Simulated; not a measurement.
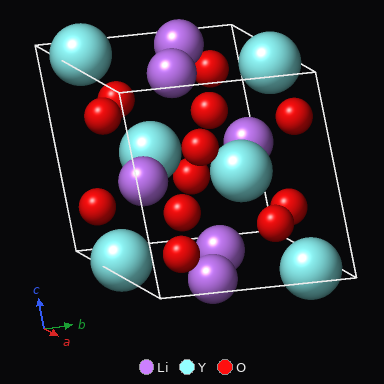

Spheres-only drawing of the structure, looking slightly off an axis. The wireframe shows the simulation cell.

```
CELL_PARAMETERS angstrom
6.20392 0.00000 0.00000
0.00000 6.26981 0.00000
-3.03271 0.00000 5.51648
ATOMIC_POSITIONS crystal
Li 0.25000 0.62500 0.00000
Li 0.75000 0.12500 0.50000
Li 0.75000 0.37500 0.00000
Li 0.25000 0.87500 0.50000
Y 0.25000 0.12500 0.00000
Y 0.75000 0.62500 0.50000
Y 0.75000 0.87500 0.00000
Y 0.25000 0.37500 0.50000
O 0.00000 0.15000 0.20000
O 0.00000 0.65000 0.30000
O 0.00000 0.85000 0.80000
O 0.00000 0.35000 0.70000
O 0.45000 0.10000 0.75000
O 0.55000 0.60000 0.75000
O 0.55000 0.90000 0.25000
O 0.45000 0.40000 0.25000
```

Calculation details: DFT, PAW plane waves, PBE; plane-wave cutoff 420 eV, Brillouin-zone sampling on a 5×4×5 mesh, Fermi-Dirac smearing of 0.1 eV, no spin polarisation.

What net charge does each kind of atom have (Bader)?

Li +0.89 e; Y +2.12 e; O -1.51 e.

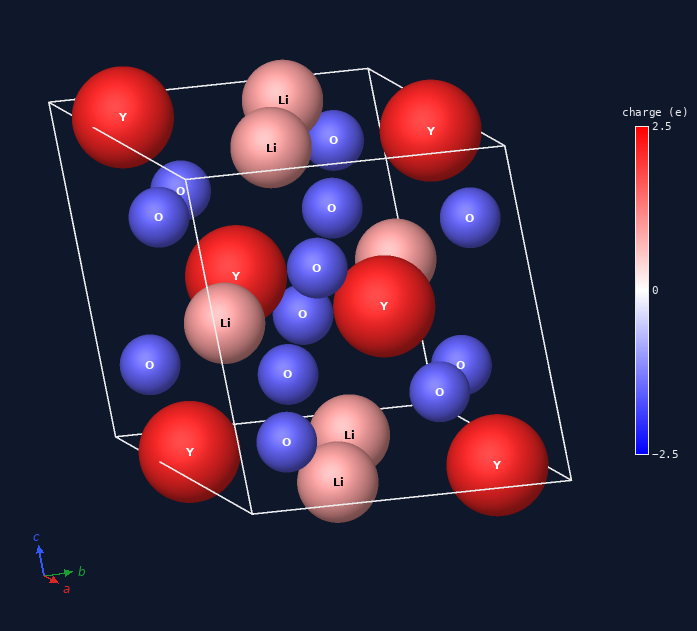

The atoms coloured by those charges.

This is a structure as deposited in the Crystallography Open Database, scaled to 104.2 % of the listed volume, not relaxed. A calculation with the program used it as input.

At this level of theory the cell isn't at rest (stretched, at -4 GPa and force components up to 0.6 eV/Å), so its distances can differ from those at equilibrium, the more so the softer the solid.

Cost: the run behind this (16 atoms in its input) took 3.1 min of wall time on one thread (processor not recorded). The command was `dft run input.yaml --threads 1 --pin off --max-ram 2560MiB --backend cpu --events-out ev --progress --plain --runs-dir out`. The program was a development build.
